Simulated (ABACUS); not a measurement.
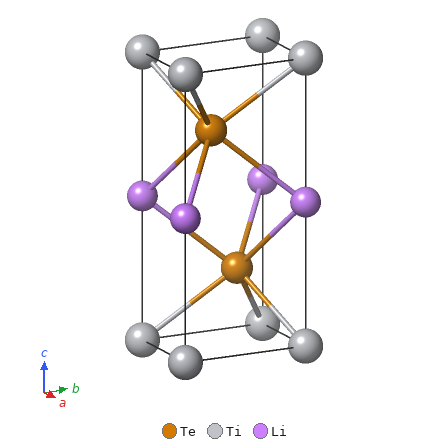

System: LiTiTe₂, space group P-3m1 (No. 164). The picture shows the conventional cell.

Input file:
```
INPUT_PARAMETERS
suffix              LiTiTe2
calculation         scf
basis_type          pw
pseudo_dir          ./
symmetry            1
dft_functional      pbe
ecutwfc             84
pseudo_rcut         10
nspin               1
nbands              29
ks_solver           dav
smearing_method     fd
smearing_sigma      0.00367493
scf_thr             1e-08
scf_nmax            100
mixing_type         broyden
mixing_beta         0.7
cal_force           1
cal_stress          1
kpar                4
```

Command:
```bash
OMP_NUM_THREADS=1 mpirun -np 4 abacus > log
```

How it was computed, with ABACUS 3.10.1: DFT in plane waves or numerical atomic orbitals with pseudopotentials, no spin polarisation; energies at scaled volumes of the given cell, shape and fractions fixed, counted from the fit's minimum, third-order Birch-Murnaghan fit. Level: PBE.

```json
{"setting": "k mesh", "value": "8×8×4"}
{"setting": "occupations", "value": "Fermi–Dirac"}
{"setting": "smearing width", "value": "0.05 eV"}
{"setting": "potentials", "value": "PseudoDojo NC SR 0.4.1 PBE standard"}
{"setting": "wave cutoff", "value": "1143 eV"}
{"setting": "density cutoff", "value": "4572 eV"}
{"setting": "program settings", "value": "basis pw"}
```

What does the calculation give for the energy against volume? The volume takes the values 22.42, 22.90, 23.38, 23.85, 24.33, 24.81, 25.28 Å³/atom.

A third-order Birch–Murnaghan fit gives V0 = 23.50 Å³/atom, B0 = 55.5 GPa and B′ = 4.3. The energy is 9.31 meV/atom at volume 22.42 Å³/atom and 20.65 meV/atom at 25.28 Å³/atom; the lowest computed point is at volume 23.38 Å³/atom (0.11 meV/atom), in a single well.

```tsv
volume (Å³/atom)	energy (meV/atom)
22.42	9.31
22.90	2.79
23.38	0.11
23.85	0.90
24.33	4.78
24.81	11.46
25.28	20.65
```

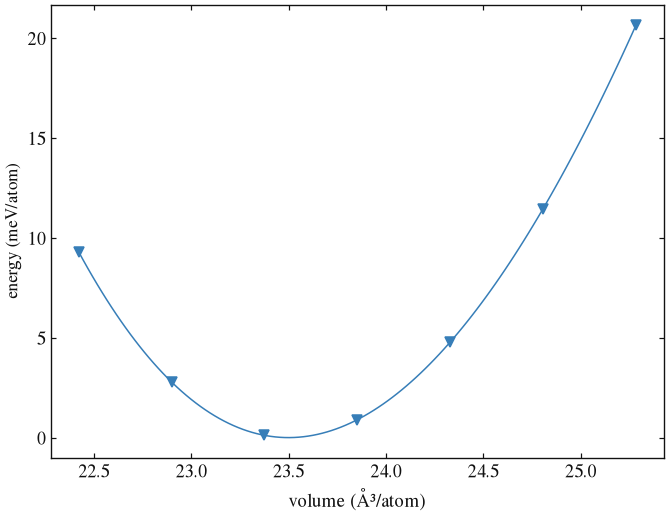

Limits of the calculation: the atomic fractions, and in a volume scan the shape, are frozen while scaling, which makes layered, chain and framework solids too stiff.

Time and hardware: 8 timed runs behind this (PBE equation of state; inputs of 4 atoms) needed 31 s to 3.9 min of wall time each (median 33 s), on 4 MPI ranks of Intel Xeon Platinum 8488C (Sapphire Rapids). The hosts were shared with other jobs, which can slow a run.
